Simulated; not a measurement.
```
Zr Al
1.0
     4.89978    0.00000    0.00000
    -2.44989    4.24333    0.00000
     0.00000    0.00000    5.93566
Zr Al
4 2
Direct
  0.00000 0.00000 0.00000
  0.00000 0.00000 0.50000
  0.33333 0.66667 0.75000
  0.66667 0.33333 0.25000
  0.33333 0.66667 0.25000
  0.66667 0.33333 0.75000
```

Space group P6_3/mmc. The cell comes from a database of computed structures, not from a measurement.

Method: DFT PBE, scalar-relativistic, plane waves, PAW.

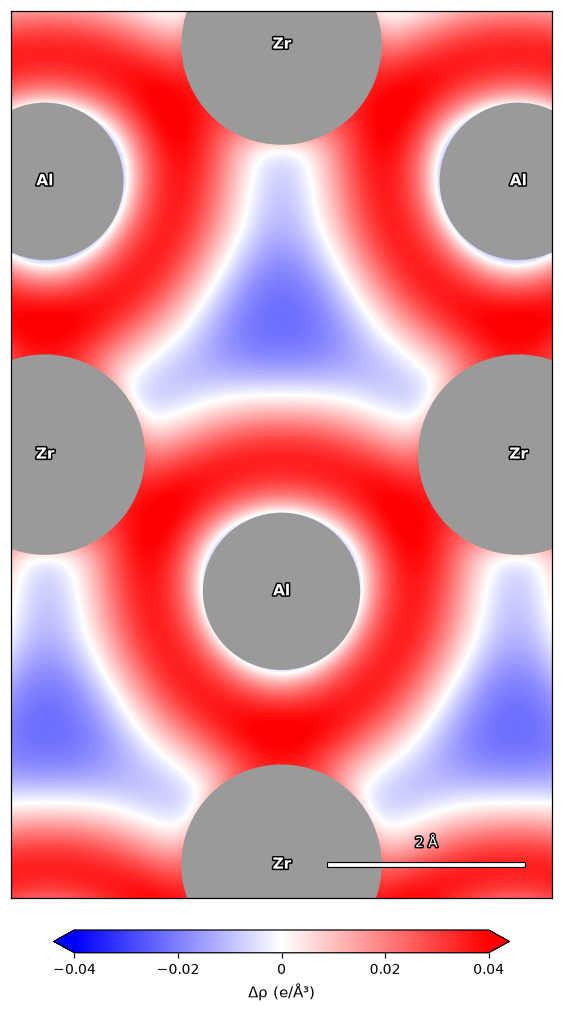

Zr$_{2}$Al. Density of the crystal less the densities of its Al sublattice and of the rest (Zr), each computed alone with the atoms in place (the rest without spin, the Al sublattice without): a map on the (001) plane of the conventional cell, with grey discs over the atomic cores. Cores are masked to 1.0 Å (Zr) and 0.8 Å (Al).

Core electrons are frozen (PAW), so the fields are smoothed inside the atomic spheres.

### What does the difference density show?

Over the whole cell, outside the masked cores, the largest gain lies at the edge of the masked core of Zr, and the largest loss, 0.04 e/Å³, lies 1.1 Å from a zirconium nucleus.
- About 0.5 e is rearranged for each Al atom.
- By Bader's partition Al carries −1.06 e, so it takes electrons from the rest. Among metals such charges hang on how the charge between the atoms is shared out.

### How much energy binds the Al sublattice to the rest, with both frozen?

E(crystal) − E(Al sublattice) − E(rest) is −5.3 eV for each Al atom (negative: bound). The references are the frozen sublattices, not the elements, so this isn't a formation energy. A moment in a sublattice run without spin would make it less negative.

Run times: 27 s (whole crystal), 15 s (the rest) and 5.1 s (sublattice Al), on 2 threads of Arm Neoverse V1 (shared host).
